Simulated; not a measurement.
The cell of Ca₁₅MnS₁₆ (Im-3m). The cell is taken from the end point of a relaxation in a fixed cell with DFT PBE, scalar-relativistic, plane waves, PAW.

```cif
data_structure
_symmetry_space_group_name_H-M 'Im-3m'
_symmetry_Int_Tables_number 229
_cell_length_a 11.4236
_cell_length_b 11.4236
_cell_length_c 11.4236
_cell_angle_alpha 90.000
_cell_angle_beta 90.000
_cell_angle_gamma 90.000
_cell_volume 1490.76
loop_
_atom_site_label
_atom_site_type_symbol
_atom_site_symmetry_multiplicity
_atom_site_Wyckoff_symbol
_atom_site_fract_x
_atom_site_fract_y
_atom_site_fract_z
_atom_site_occupancy
Mn1 Mn 2 a 0.00000 0.00000 0.00000 1
Ca1 Ca 24 h 0.24825 0.24825 0.00000 1
Ca2 Ca 6 b 0.00000 0.00000 0.50000 1
S1 S 12 e 0.24279 0.00000 0.00000 1
S2 S 12 d 0.50000 0.25000 0.00000 1
S3 S 8 c 0.25000 0.25000 0.25000 1
```

At each point the valence sum V of a Ca2+ ion is computed from the anions within 5 Å (s = exp((R0 − d)/b), R0 fitted to published crystal structures with b = 0.37 Å; R0: Ca2+–S 2.448 Å). Points too close to the other cations are excluded (2.4 Å from Mn). The other Ca2+ ions are ignored. This is an empirical screen for pathways, not an energy calculation.

Q: Along which directions could Ca2+ move by this screen (counting the regions that come within 0.6 Å of a Ca site)?

A: No path opens below 1.4 v.u. These are grid estimates, good to about 0.1 v.u.

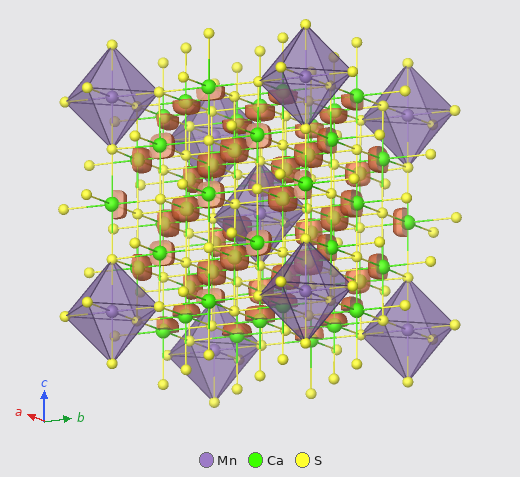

Bond-valence mismatch map for Ca2+ in Ca15MnS16 (Im-3m): the orange surface encloses the points where |V − 2| < 1.2 v.u. (1×1×1 cells, view from a free direction). Pale faces close the region where the drawn box cuts it.

Q: What is the valence sum at the Ca sites themselves?

A: Between 1.87 and 2.00 v.u., against the formal 2.

Time and hardware: the PBE relaxation behind this (32 atoms in its input) took 17 s on 4 threads of AMD EPYC 9R45 (Zen 5), with a peak memory of 2.3 GiB. Launch command: `dft run input.yaml --threads 4 --pin off --max-ram 6144MiB --backend cpu --events-out ev --progress --plain --runs-dir out`. The host was shared, and the program was a development build.
